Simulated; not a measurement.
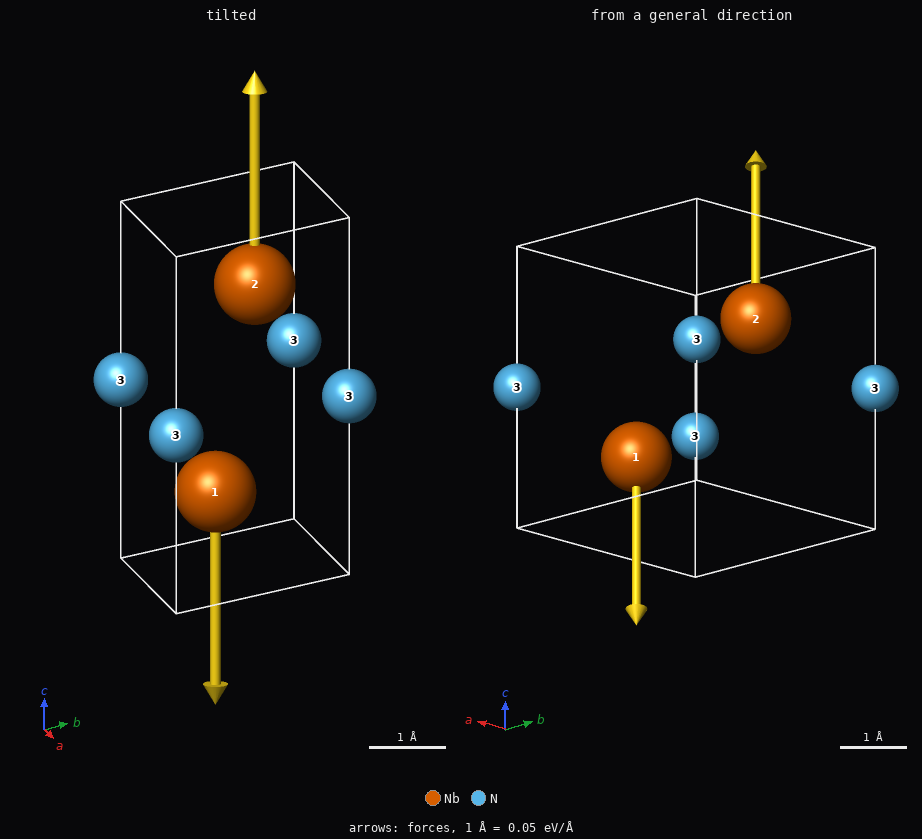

A spheres-only rendering, viewed slightly off an axis and from a general direction. Lines trace the edges of the simulation cell. The arrows are the computed forces on the atoms.

System: Nb₂N. The calculation used DFT r2SCAN, scalar-relativistic, plane waves, PAW, with plane-wave cutoff 500 eV, an 18×18×10 sampling of the Brillouin zone, Gaussian smearing of 0.1 eV, no spin polarisation.

Q: Is the structure at rest?

A: No. The atoms still feel forces of up to about 0.12 eV/Å, above a usual threshold of 0.01 to 0.03 eV/Å.

Q: Name the atom under the greatest force.

A: Nb1 and Nb2, about 0.12 eV/Å.

The initial geometry was a structure listed in the Materials Project. Earlier steps of the study may have refined or changed the cell and positions. An electronic-structure calculation with the program was run on it.

Run time: the r2SCAN single point behind this (3 atoms in its input) took 1.7 min of wall time on one thread of Arm Neoverse V1, with a peak memory of 0.96 GiB. The host was shared, so the time is rough. The program was a development build.
